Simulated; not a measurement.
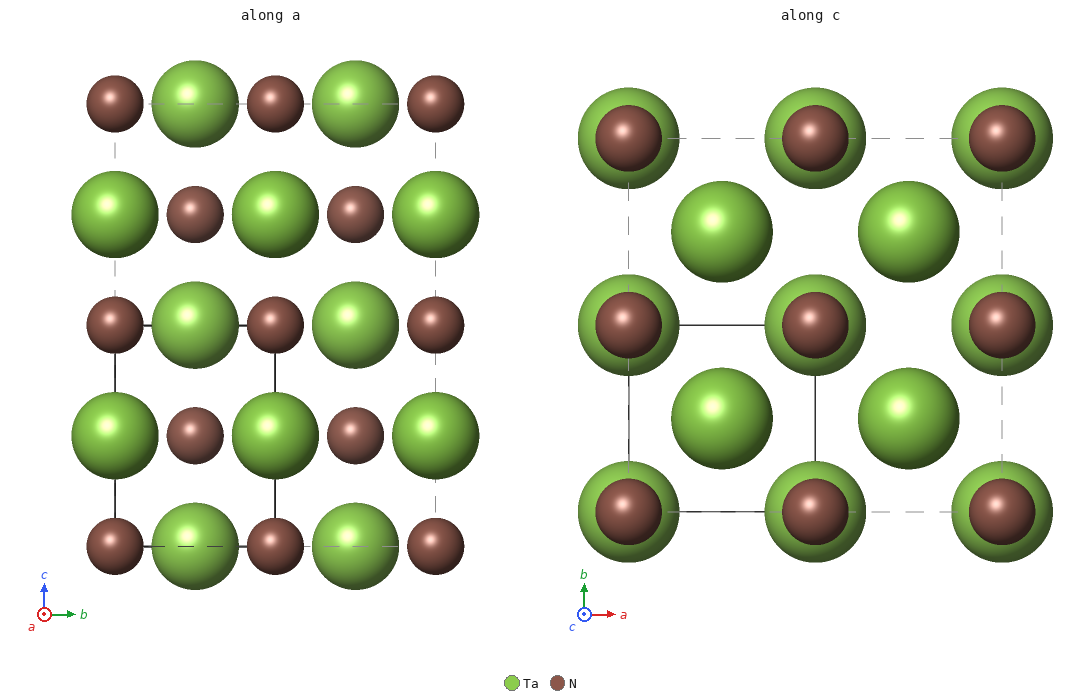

The structure above is drawn in spheres-only style and viewed along the a axis and along the c axis. Shown are 2×2×2 repeats of the conventional unit cell, one of them outlined in solid lines.

TaN, space group I4/mmm (No. 139), a = 3.16 Å, b = 3.16 Å, c = 4.36 Å, α = 90.00°, β = 90.00°, γ = 90.00°.

Electronic-structure method: DFT PBEsol, scalar-relativistic, plane waves, PAW. Parameters: a plane-wave cutoff of 420 eV, k-points about 0.14 Å⁻¹ apart, Gaussian smearing of 0.15 eV, no spin polarisation.

What is the electronic character?

No gap: in this calculation bands cross the Fermi level.

What pressure does the calculation give for this cell?

The computed pressure is -11.8 GPa (stretched: it would shrink). The stress isn't hydrostatic: its largest component is 16.3 GPa in size.

Its origin is a structure as deposited in the Crystallography Open Database. The cell was then strained or its atoms displaced on purpose. The program was used for an electronic-structure calculation on it.

At this level of theory the run's own cell isn't at rest (stretched, at -12 GPa), so its distances can differ from those at equilibrium, the more so the softer the solid.

Time and hardware: the PBEsol single point behind this (2 atoms in its input) took 12 s (wall time) on one thread of Intel Xeon at 2.7 GHz, with a peak memory of 0.47 GiB. Launch command: `dft run input.yaml --threads 1 --pin off --max-ram 2560MiB --backend cpu --events-out ev --progress --plain --runs-dir out`. The host was shared with other jobs. The program was a development build.
